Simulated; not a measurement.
**LiTiO2: a closer look at a trial structure**

The task, for LiTiO2: see whether it has a gap, which orbitals make up the states near it and how charge is shared, tighten the relaxation, test it by its phonons and see how the gap depends on the functional.

Computed with an electronic-structure code (DFT PBE, scalar-relativistic, plane waves, PAW, unless a step names another level, unless a step's input says otherwise).

1 further run of the same task is left out (it didn't finish).

## Step 1: The structure to begin with

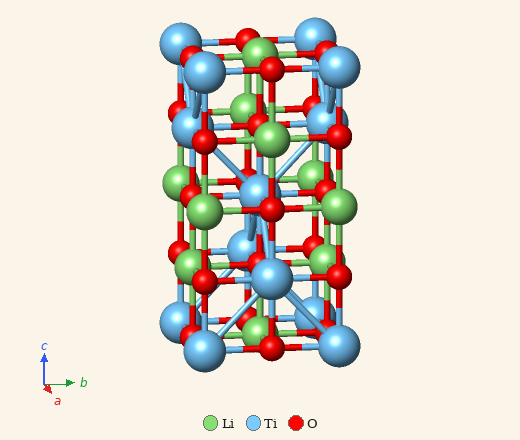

Start, viewed slightly off an axis; lithium green, titanium blue, oxygen red. Atoms on the faces are drawn again on the opposite ones. The cell drawn here is the conventional one.

Structure file:

```cif
data_structure
_symmetry_space_group_name_H-M 'I4_1/amd:1'
_symmetry_Int_Tables_number 141
_cell_length_a 4.0682
_cell_length_b 4.0682
_cell_length_c 8.5015
_cell_angle_alpha 90.000
_cell_angle_beta 90.000
_cell_angle_gamma 90.000
_cell_volume 140.70
loop_
_atom_site_label
_atom_site_type_symbol
_atom_site_symmetry_multiplicity
_atom_site_Wyckoff_symbol
_atom_site_fract_x
_atom_site_fract_y
_atom_site_fract_z
_atom_site_occupancy
Li1 Li 4 b 0.50000 0.00000 0.25000 1
Ti1 Ti 4 a 0.00000 0.50000 0.25000 1
O1 O 8 e 0.00000 0.50000 0.49866 1
```

It is the end of an earlier relaxation with the same method, from a database cell with other species swapped in; it is a trial structure. At a tolerance of 0.05 Å it has space group I4_1/amd (No. 141); it has 8.79 Å³/atom, an uncorrected energy of -2.63 eV/atom over the elements.

## Step 2: Static run: bands, density of states and charges

Input file input.yaml:

```yaml
crystal:
  lattice:
    - [-2.0341212687, 2.0341212687, 4.2507402784]
    - [2.0341212687, -2.0341212687, 4.2507402784]
    - [2.0341212687, 2.0341212687, -4.2507402784]
  atoms:
    - { symbol: Li, position: [0.25, 0.75, 0.5] }
    - { symbol: Li, position: [0.5, 0.5, 0.0] }
    - { symbol: Ti, position: [0.75, 0.25, 0.5] }
    - { symbol: Ti, position: [0.0, 0.0, 0.0] }
    - { symbol: O, position: [0.9986597595, 0.4986597595, 0.5] }
    - { symbol: O, position: [0.7513402405, 0.7513402405, 0.0] }
    - { symbol: O, position: [0.2486597595, 0.2486597595, 0.0] }
    - { symbol: O, position: [0.5013402405, 0.0013402405, 0.5] }
basis:
  ecutwfc: 420
kpoints:
  mp_grid: { grid: [14, 14, 14] }
  band_path:
    path:
      - [[0.0, 0.0, 0.0], [0.0, 0.0, 0.5], [0.25, 0.25, 0.25], [0.0, 0.5, 0.0], [0.0, 0.0, 0.0], [0.5, 0.5, -0.5], [0.30724856, 0.69275144, -0.30724856]]
      - [[-0.30724856, 0.30724856, 0.30724856], [0.0, 0.0, 0.0]]
      - [[0.0, 0.0, 0.5], [-0.11449712, 0.11449712, 0.5]]
      - [[0.5, 0.5, -0.11449712], [0.5, 0.5, -0.5]]
    npoints: 14
hamiltonian:
  xc: pbe
scf:
  occupations: { method: gaussian, width: 0.1 }
  n_extra_bands: 20
output:
  forces: true
  stress: true
  eigenvalues: true
  populations: true
  dos: { projected: true, de: 0.02, nscf_kmesh: { grid: [17, 17, 17] } }
  bader: true
  write_density: true
  write_potential: true
  elf: true
  volumetric_format: npy
```

Started as:

```
$ dft run input.yaml --threads 1 --pin off --max-ram 2560MiB --backend cpu --events-out ev --progress --plain --runs-dir out
```

The log of the run:

```text
Warning: RAYON_NUM_THREADS=1 ignored (pool sized by the plan → 1); use --threads N
scf.n_extra_bands = 20 over 27 filled bands (N_el = 54.0): the run solves 47 bands
Engine: dft, x86_64-unknown-linux-gnu
Pseudopotentials: kind: paw
Pseudopotential: Li, paw, valence charge 3, recommended cutoff 420 eV (normal), Li.paw
Pseudopotential: Ti, paw, valence charge 12, recommended cutoff 420 eV (normal), Ti.paw
Pseudopotential: O, paw, valence charge 6, recommended cutoff 420 eV (normal), O.paw
Functional definition: PBE
  parameter kappa = 0.804
  parameter beta = 0.06672455060314922
  exchange = pbe_x(kappa = kappa, mu = beta*pi^2/3)
  correlation = pbe_c(beta = beta)
Crystal: 8 atoms, lattice volume = 70.352 Å³
Basis set: ecut = 420 eV, 1363 PW (Γ), exchange–correlation on 72×72×72 points (8 copies of the dense FFT grid, shifted against one another)
Bands: 47, of which v1, the nominal top of the filled ones, is band 27 counted from 1 (26 counted from 0)
Symmetry: 16 space group operations
Space group: I41/amd (ITA 141), of the structure as read, at distance tolerance 4.1e-5 Å
k-points: 244 of 2744
Non-local potential: Li, projectors of the file, l = 0: 3, l = 1: 2, l = 2: 1
Non-local potential: Ti, projectors of the file, l = 0: 3, l = 1: 2, l = 2: 3, l = 3: 1
Non-local potential: O, projectors of the file, l = 0: 2, l = 1: 2, l = 2: 1
PAW form: soft (Blöchl's): semilocal exchange-correlation on the pseudo side does not see the compensation charge
PAW one-centre angular grid: Li, 110 points (default); XC on 64 Gauss nodes
PAW one-centre angular grid: Ti, 590 points (default); XC on 64 Gauss nodes
PAW one-centre angular grid: O, 110 points (default); XC on 64 Gauss nodes
Initial density: superposition of atomic densities (neutral atoms: chi_scale 0, normalization atom), corrected by the library's trained network
Initial wavefunctions: pseudopotential atomic-orbital guess
Functional: x = pbe(κ = 0.804, μ = 0.2195149727645171), c = pbe(β = 0.06672455060314922)
SCF iter   1: F=—  HF=-7689.658292 eV  |F-HF|=—  |Δ(HF+E_count)|=         —  Δρ=3.38e-3  dr2=2.25e-3  ethr=1.77e-3  ⟨swp⟩=5.1  Hψ=47366  notcnv=0  defer=619
preconditioner: auto → Kerker (q_TF=auto, 2.611 Å⁻¹)  [metal: Δε(μ)=0.008 eV  Ē_g=15.480 eV  σ=0.100 eV  W_gap=0.05  n_scr=14 (ndim 8)  ℏωp=25.8 eV  f_vac=0.000  D(μ)=2.61/eV (n_scr^D=14)]
SCF iter   2: F=—  HF=-7689.658376 eV  |F-HF|=—  |Δ(HF+E_count)|=   8.41e-5  Δρ=1.80e-3  dr2=6.91e-4  ethr=4.17e-6  ⟨swp⟩=1.1  Hψ=13600  notcnv=0  defer=841
SCF iter   3: F=—  HF=-7689.658775 eV  |F-HF|=—  |Δ(HF+E_count)|=   3.99e-4  Δρ=2.70e-4  dr2=3.78e-5  ethr=1.28e-6  ⟨swp⟩=2.5  Hψ=14171  notcnv=0  defer=841
SCF iter   4: F=—  HF=-7689.659035 eV  |F-HF|=—  |Δ(HF+E_count)|=   2.60e-4  Δρ=6.54e-5  dr2=5.29e-6  ethr=7.00e-8  ⟨swp⟩=2.1  Hψ=12166  notcnv=0  defer=841
SCF iter   5: F=—  HF=-7689.659035 eV  |F-HF|=—  |Δ(HF+E_count)|=   2.04e-7  Δρ=2.15e-5  dr2=6.39e-7  ethr=9.79e-9  ⟨swp⟩=2.0  Hψ=11697  notcnv=0  defer=841
SCF iter   6: F=-7689.659034 eV  HF=-7689.659035 eV  |F-HF|=2.33e-8  |Δ(HF+E_count)|=   1.57e-7  Δρ=8.10e-6  dr2=5.87e-8  ethr=1.85e-10  ⟨swp⟩=12.6  Hψ=69395  notcnv=0
SCF 1 converged in 6 iterations: F = -7689.659034 eV  dr2 = 5.87e-8
NSCF: frozen V_eff on 130 k-points
NSCF: frozen V_eff on 405 k-points
SCF converged after 6 iterations
Free energy (F): -7689.659034 eV
Harris-Foulkes:  -7689.659035 eV  (|F-HF|=2.33e-8)
Internal energy: -7689.645978 eV  (E = F + TS)
E sigma→0 (E₀):  -7689.652506 eV
Entropy (-TS):   -0.013057 eV (-1.632 meV/atom)
Fermi energy:    12.293348 eV
--- Per-component energies (eV) ---
  E_band       = -460.544769
  E_kinetic    = 1297.991100
  E_local      = -3029.366677  (includes V_loc(G=0)·N_el)
  E_nonlocal   = 138.130439
  E_hartree    = 1147.849261
  E_xc         = -517.107853
  E_vxc        = -655.796919  (∫ρ·V_xc dr)
  E_paw        = -2768.136556  (= ΣΔE_a)
  E_vpaw       = -507.207936  (= ΣTr[D̂ρ^β])
  E_aug_tail   = 0.010196  (compensation charges beyond the density's cutoff)
  E_ewald      = -3959.015888
  E_smearing   = -0.013057  (= −TS)
  E_closure    = 0.000000  (closes the sum)
  Σ components = -7689.659034   (vs F -7689.659034, Δ=0.00e0)
--- Forces (eV/Å), atoms counted from 1 ---
  atom   1  Li     0.00000000    -0.00000000     0.00000000
  atom   2  Li     0.00000000     0.00000000     0.00000000
  atom   3  Ti    -0.00000000     0.00000000     0.00000000
  atom   4  Ti    -0.00000000    -0.00000000     0.00000000
  atom   5  O      0.00000000     0.00000000    -0.00140167
  atom   6  O      0.00000000     0.00000000     0.00140167
  atom   7  O      0.00000000    -0.00000000    -0.00140167
  atom   8  O     -0.00000000    -0.00000000     0.00140167
  max |Σ_I F_I| component: 1.19e-18 eV/Å
--- Stress (GPa, compression-positive) ---
        0.013377       0.000000       0.000000
        0.000000       0.013377       0.000000
        0.000000      -0.000000      -0.041903
  P = ⅓ Tr σ = -0.0050 GPa (-0.050 kbar)
--- Band table (eV; the first three rows and the last of 244) ---
  k-point 0: bands = ["-45.8983", "-45.8183", "-33.5886", "-33.5628", "-22.2656", "-22.2656", "-22.2469", "-22.1555", "-22.1555", "-21.9163", "-8.3528", "-7.4124", "-7.1958", "-7.1906", "5.1953", "5.9926", "5.9926", "6.0789", "6.0789", "6.7146", "6.9299", "7.7180", "7.7180", "8.6659", "8.6659", "8.7040", "11.3781", "12.1889", "12.1889", "12.8815", "13.4241", "13.4241", "13.8642", "14.3547", "14.3550", "15.3787", "16.4012", "22.0526", "22.9884", "22.9884", "23.3659", "23.3659", "23.5216", "24.8811", "25.4804", "25.6381", "25.8811"]
  k-point 1: bands = ["-45.8972", "-45.8192", "-33.5882", "-33.5631", "-22.2712", "-22.2666", "-22.2583", "-22.1596", "-22.1437", "-21.9158", "-8.3119", "-7.3916", "-7.1885", "-7.1827", "5.2150", "5.8524", "5.9364", "6.0341", "6.1213", "6.7661", "6.9823", "7.5265", "7.6554", "8.4663", "8.5588", "8.6460", "11.5642", "12.2243", "12.2449", "12.9736", "13.4430", "13.4604", "14.0760", "14.4159", "14.5223", "15.4326", "16.5821", "22.0283", "22.4699", "22.9655", "23.0069", "23.4158", "23.6200", "25.2374", "25.3556", "25.5123", "25.9567"]
  k-point 2: bands = ["-45.8940", "-45.8219", "-33.5872", "-33.5639", "-22.2863", "-22.2826", "-22.2692", "-22.1712", "-22.1177", "-21.9152", "-8.1937", "-7.3341", "-7.1678", "-7.1604", "5.2791", "5.5420", "5.6300", "6.1165", "6.2113", "6.8088", "6.9856", "7.1248", "7.5388", "7.9743", "8.3313", "8.4759", "12.0186", "12.3418", "12.4105", "13.2048", "13.5191", "13.5583", "14.5781", "14.6091", "14.9672", "15.5667", "17.0654", "21.5018", "21.7900", "22.2637", "23.1029", "23.5631", "23.7106", "24.8373", "25.5938", "25.6437", "26.2058"]
  k-point 243: bands = ["-45.8584", "-45.8584", "-33.5759", "-33.5759", "-22.3017", "-22.3017", "-22.1190", "-22.1190", "-22.0846", "-22.0846", "-7.7419", "-7.7419", "-7.3539", "-7.3539", "5.3567", "5.3567", "5.9897", "5.9897", "7.4270", "7.4270", "7.6450", "7.6450", "7.8507", "7.8507", "8.0550", "8.0550", "11.1966", "11.1966", "12.0892", "12.0892", "14.0569", "14.0569", "14.0647", "14.0647", "14.7713", "14.7713", "19.2659", "19.2659", "22.9695", "22.9695", "23.6731", "23.6731", "24.5830", "24.5830", "25.6868", "25.6868", "26.4178"]
--- Löwdin populations: 8 sites ---
  site symbol       q [e]
     0     Li      2.2847
     1     Li      2.2847
     2     Ti     10.9277
     3     Ti     10.9277
     4      O      6.8254
     5      O      6.8254
     6      O      6.8254
     7      O      6.8254
  spilling = 0.005067 (of n_electrons = 54.000000)
--- Bader charges: 8 sites ---
  site symbol  charge [e]  shift [e]
     0     Li      0.8821     0.0010
     1     Li      0.8821     0.0010
     2     Ti      1.8966     0.0012
     3     Ti      1.8966     0.0012
     4      O     -1.3893     0.0011
     5      O     -1.3893     0.0011
     6      O     -1.3893     0.0011
     7      O     -1.3894     0.0011
  estimated error of the sums over rays = 3.3e-4 e
```

Wall time 2.4 min (1 thread of AMD EPYC 7R32 (Zen 2), shared host); peak memory 1.1 GiB.

By site:

| atom | Löwdin electrons | Bader charge (e) | Bader volume (Å³) |
| --- | --- | --- | --- |
| Li1 | 2.28 | +0.88 | 2.7 |
| Li2 | 2.28 | +0.88 | 2.7 |
| Ti3 | 10.93 | +1.90 | 8.1 |
| Ti4 | 10.93 | +1.90 | 8.1 |
| O5 | 6.83 | -1.39 | 12.2 |
| O6 | 6.83 | -1.39 | 12.2 |
| O7 | 6.83 | -1.39 | 12.2 |
| O8 | 6.83 | -1.39 | 12.2 |

The Löwdin counts miss 0.27 of the 54 electrons, which the atomic orbitals do not span, so they are no charges.

From bands.tsv, the levels nearest the Fermi level at the path's corners, in eV from the Fermi level:

| point | band 24 | band 25 | band 26 | band 27 | band 28 | band 29 | band 30 | band 31 |
| --- | --- | --- | --- | --- | --- | --- | --- | --- |
| Γ | -3.63 | -3.63 | -3.59 | -0.92 | -0.10 | -0.10 | 0.59 | 1.13 |
| X | -5.28 | -3.61 | -3.61 | 1.38 | 1.38 | 1.39 | 1.39 | 1.89 |
| P | -4.72 | -3.63 | -3.63 | 1.33 | 1.33 | 1.35 | 1.35 | 1.89 |
| N | -4.54 | -4.18 | -3.92 | -0.50 | 0.95 | 1.08 | 1.38 | 1.38 |
| Γ | -3.63 | -3.63 | -3.59 | -0.92 | -0.10 | -0.10 | 0.59 | 1.13 |
| M | -4.44 | -4.24 | -4.24 | -1.10 | -1.10 | -0.20 | -0.20 | 1.76 |
| S | -4.54 | -4.51 | -4.30 | -0.79 | 0.59 | 0.91 | 1.11 | 1.55 |
| S0 | -4.54 | -4.51 | -4.30 | -0.79 | 0.59 | 0.91 | 1.11 | 1.55 |
| Γ | -3.63 | -3.63 | -3.59 | -0.92 | -0.10 | -0.10 | 0.59 | 1.13 |
| X | -5.28 | -3.61 | -3.61 | 1.38 | 1.38 | 1.39 | 1.39 | 1.89 |
| R | -5.28 | -3.81 | -3.81 | 0.79 | 0.79 | 1.65 | 1.65 | 1.71 |
| G | -5.28 | -3.81 | -3.81 | 0.79 | 0.79 | 1.65 | 1.65 | 1.71 |
| M | -4.44 | -4.24 | -4.24 | -1.10 | -1.10 | -0.20 | -0.20 | 1.76 |

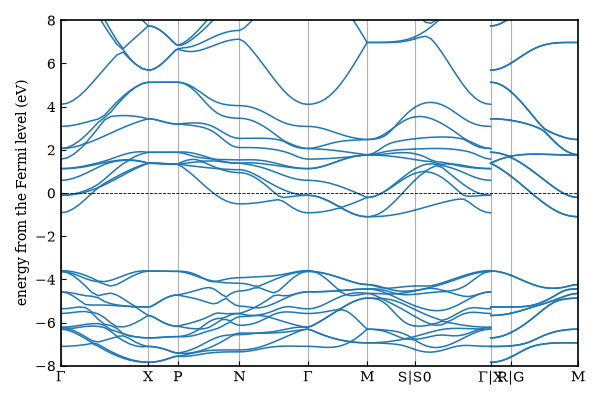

Bands along the path. Deeper bands lie below the window drawn.

Counts of states by energy window (eV from the Fermi level), total and by projection:

```csv
from,to,total,Ti 3d,O 2p
-7,-6,6.16,1.03,4.77
-6,-5,6.46,0.94,5.27
-5,-4,6.10,0.34,5.59
-4,-3,1.26,0.03,1.21
-3,-2,0.00,0.00,0.00
-2,-1,0.03,0.03,0.00
-1,0,1.98,1.75,0.21
0,1,3.16,2.70,0.41
1,2,7.04,6.14,0.79
2,3,3.25,2.53,0.40
3,4,3.19,2.23,0.60
4,5,1.41,0.87,0.35
5,6,0.60,0.06,0.08
```

A further 32 or so states lie below the table's range.

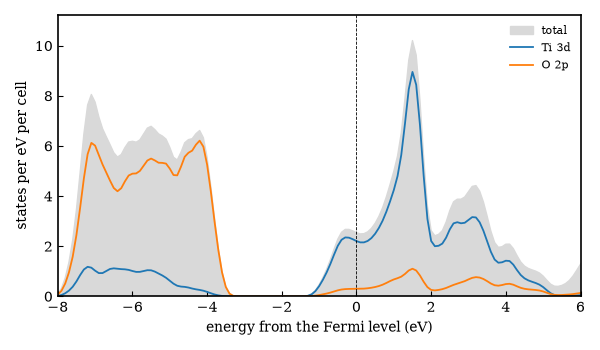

Total and projected density of states, smoothed over about 0.40 eV.

The maps below are laid out on this run's own conventional cell (a, b, c = 4.068, 4.068, 8.501 Å).

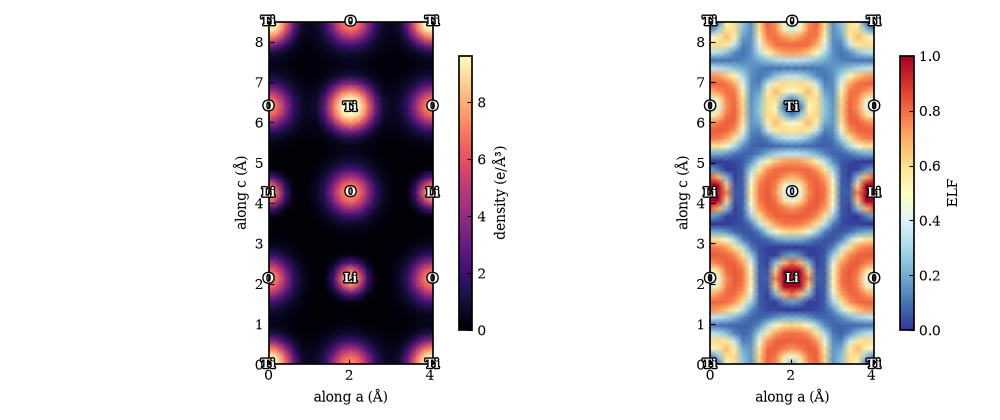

Density (left) and ELF (right) in a lattice plane of the grid's cell (edges 4.07 and 8.50 Å, at 0.000 of the third edge), which holds Li and Ti and O. Only atoms in the plane are labelled. Both are smooth fields of the valence electrons: close to the nuclei they are not physical.

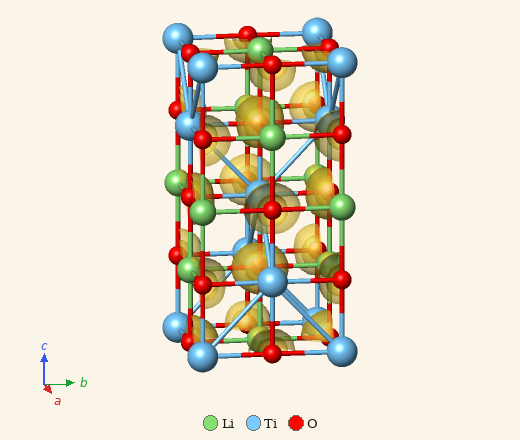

Surface of ELF = 0.78, drawn in one cell.

Maxima of ELF outside the ion cores: 0.84 in the shell around O, 0.6 Å from O.

## Step 3: Variant: ecutwfc 22.0 Ry

Input file input.yaml:

```yaml
crystal:
  lattice:
    - [-2.0341212687, 2.0341212687, 4.2507402784]
    - [2.0341212687, -2.0341212687, 4.2507402784]
    - [2.0341212687, 2.0341212687, -4.2507402784]
  atoms:
    - { symbol: Li, position: [0.25, 0.75, 0.5] }
    - { symbol: Li, position: [0.5, 0.5, 0.0] }
    - { symbol: Ti, position: [0.75, 0.25, 0.5] }
    - { symbol: Ti, position: [0.0, 0.0, 0.0] }
    - { symbol: O, position: [0.9986597595, 0.4986597595, 0.5] }
    - { symbol: O, position: [0.7513402405, 0.7513402405, 0.0] }
    - { symbol: O, position: [0.2486597595, 0.2486597595, 0.0] }
    - { symbol: O, position: [0.5013402405, 0.0013402405, 0.5] }
basis:
  ecutwfc: "22.0 Ry"
kpoints:
  mp_grid: { grid: [14, 14, 14] }
hamiltonian:
  xc: pbe
scf:
  occupations: { method: gaussian, width: 0.1 }
output:
  forces: true
  eigenvalues: true
  stress: true
```

Started as:

```
$ dft run input.yaml --threads 1 --pin off --max-ram 2560MiB --backend cpu --events-out ev --progress --plain --runs-dir out
```

The log of the run (excerpt; [...] marks lines left out):

```text
Warning: basis.ecutwfc = 299.325248705868 eV is below the records' recommended 420 eV, and the density's cutoff is lower with it unless basis.ecutrho_ratio is high enough to keep the records' density cutoff: compare with a run at a higher cutoff
Warning: RAYON_NUM_THREADS=1 ignored (pool sized by the plan → 1); use --threads N
[...]
[... 3 set-up lines as earlier in the session ...]
[...]
  atom   2  Li    -0.00000000    -0.00000000     0.00000000
  atom   3  Ti     0.00000000     0.00000000     0.00000000
  atom   4  Ti     0.00000000    -0.00000000     0.00000000
  atom   5  O      0.00000000     0.00000000     0.01465950
  atom   6  O      0.00000000     0.00000000    -0.01465950
  atom   7  O      0.00000000    -0.00000000     0.01465950
  atom   8  O      0.00000000    -0.00000000    -0.01465950
[...]
--- Stress (GPa, compression-positive) ---
        0.355452      -0.000000       0.000000
       -0.000000       0.355452       0.000000
        0.000000       0.000000       1.115462
  P = ⅓ Tr σ = 0.6088 GPa (6.088 kbar)
--- Band table (eV; the first three rows and the last of 244) ---
[...]
```

Run time: 16 s. Hardware: 1 thread of AMD EPYC 7R32 (Zen 2), shared host; peak memory 0.57 GiB.

| run | ending | energy change | pressure (GPa) | gap (eV) | force (eV/Å) | cycles | time |
| --- | --- | --- | --- | --- | --- | --- | --- |
| step 2 | converged | 0 | 0.0 | 0.00 | 0.00 | 6 | 2.4 min |
| variant | converged | +281.1 meV/atom | 0.6 | 0.00 | 0.01 | 7 | 16 s |

Changing the cutoff moves the energy by +281.1 meV/atom, and the pressure goes from 0.0 to 0.6 GPa. The lower cutoff gives the higher energy: the smaller basis describes the state less well. The log warns that the cutoff is under what these potentials recommend, so the shift is basis error. These settings are too coarse to quote as the system's properties.

[end of part 1 of 3]
